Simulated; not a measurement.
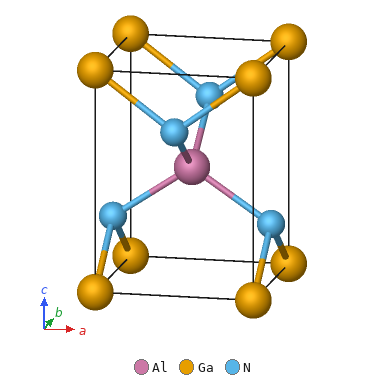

System: AlGaN₂, space group P-4m2 (No. 115). The picture shows the cell.

Starting cell:
```yaml
crystal:
  lattice:
    - [3.14088, 0.00000, 0.00000]
    - [0.00000, 3.14088, 0.00000]
    - [0.00000, 0.00000, 4.42384]
  atoms:
    - { symbol: Al, position: [0.50000, 0.50000, 0.50000] }
    - { symbol: Ga, position: [0.00000, 0.00000, 0.00000] }
    - { symbol: N, position: [0.50000, 0.00000, 0.73826] }
    - { symbol: N, position: [0.00000, 0.50000, 0.26174] }
```

How it was computed, with an electronic-structure code: biaxial strain in the xy plane and strain along z of a crystal, fractional coordinates fixed, by plane-wave density functional theory with PAW datasets, free energies less that of the undisturbed cell. Level: LDA, no spin polarisation.

wave cutoff 420 eV; k mesh 8×8×6; occupations Gaussian; smearing width 0.05 eV; k shift (0, 0, 0) (mesh steps); start as given.

Predict the map of the energy change over strain zz and strain xx = yy. The grid: strain zz −0.03, −0.015, 0, 0.015, 0.03 ; strain xx = yy −0.03, −0.015, 0, 0.015, 0.03.

At the origin a neighbouring grid point lies 3.32 meV/atom lower, so the given structure isn't at the minimum of this landscape. The energy change is least, −3.32 meV/atom, at strain zz of 0 and strain xx = yy of −0.015, and largest, 77.82 meV/atom, at strain zz of 0.03 and strain xx = yy of 0.03. Near the origin the softest direction lies along strain zz, turned by about 23° so that strain xx = yy takes the opposite sign; the curvature across the valley is 6.5 times that along it.

Energy change (meV/atom); rows strain xx = yy, columns strain zz:
|  | −0.03 | −0.015 | 0 | 0.015 | 0.03 |
| --- | --- | --- | --- | --- | --- |
| −0.03 | 26.88 | 14.76 | 7.68 | 5.55 | 8.27 |
| −0.015 | 4.77 | −1.58 | −3.32 | −0.50 | 6.73 |
| 0 | −2.01 | −3.15 | 0.00 | 7.28 | 18.65 |
| 0.015 | 5.16 | 8.79 | 16.29 | 27.63 | 42.70 |
| 0.03 | 25.02 | 32.94 | 44.41 | 59.40 | 77.82 |

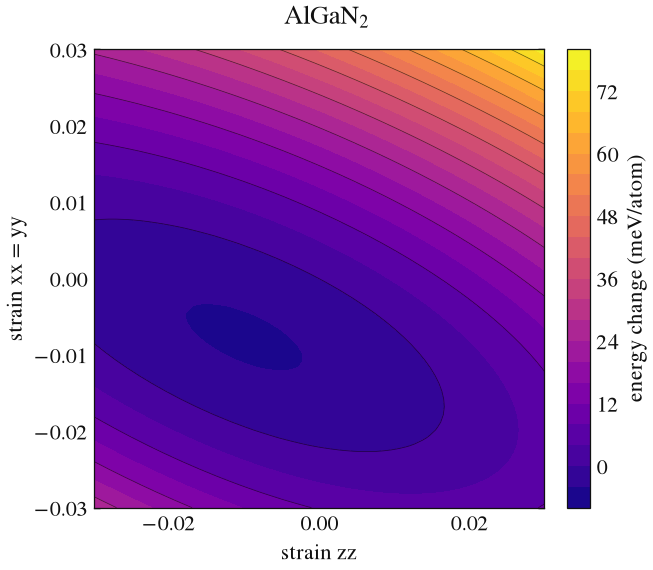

Keep in mind: reference crystal is not relaxed.

Time and hardware: 25 of the runs behind this (LDA single point; inputs of 4 atoms) took 8.4 to 16 s of wall time each (median 12 s), on one thread of Intel Xeon at 2.5 GHz (Skylake/Cascade Lake). Launch command: `dft run input.yaml --threads 1 --pin off --max-ram 2560MiB --backend cpu --events-out ev --progress --plain --runs-dir out`. The hosts were shared, and the program was a development build.
